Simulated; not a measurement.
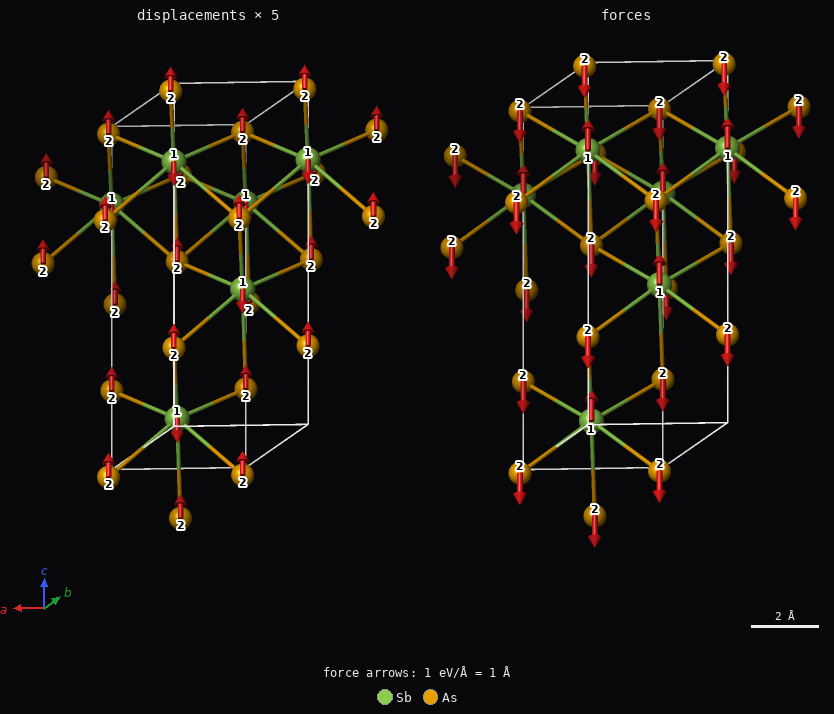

Left: solid SbAs (set up in R3m) in its unrelaxed database cell, with red arrows for the displacements applied to it (without the part that the change of the cell carries along). Right: the displaced structure with the computed forces. Besides, the cell is strained by +5.6 % along c and +4.1 % across it (volume +14.3 %). A ball-and-stick model of the conventional cell (3 times the calculation's cell), seen from a free direction. Lengths and directions refer to the drawn axes.

The calculation used DFT PBEsol, scalar-relativistic, plane waves, PAW. (plane-wave cutoff 420 eV; k-point mesh 12 × 12 × 12; occupations gaussian; smearing width 0.1 eV; no spin polarisation)

How do the forces relate to the distortion?

Answer. Atoms are displaced by 0.16 Å relative to the cell: As2 0.16 Å along +c, Sb1 0.16 Å along −c. No relaxation follows. Near-neighbour distances before and after: As–Sb 2.729 → 3.026 Å, As–Sb 3.303 → 3.246 Å. The space group stays R3m (No. 160). It costs 282 meV per atom. Pressure: −1.7 GPa before, −10.2 GPa after. The principal stresses (compression positive) are −13.1 GPa along c and −8.7 GPa across it. The largest forces, 1 eV/Å, act on Sb1 and As2; on As2 it points along −c. The forces point straight back along the displacements (cosine −1.00).

Run times: of two timed runs behind this (PBEsol single point; inputs of 2 atoms), the shorter took 12 s of wall time and the longer 14 s, on one thread (processor not recorded). The program was a development build.
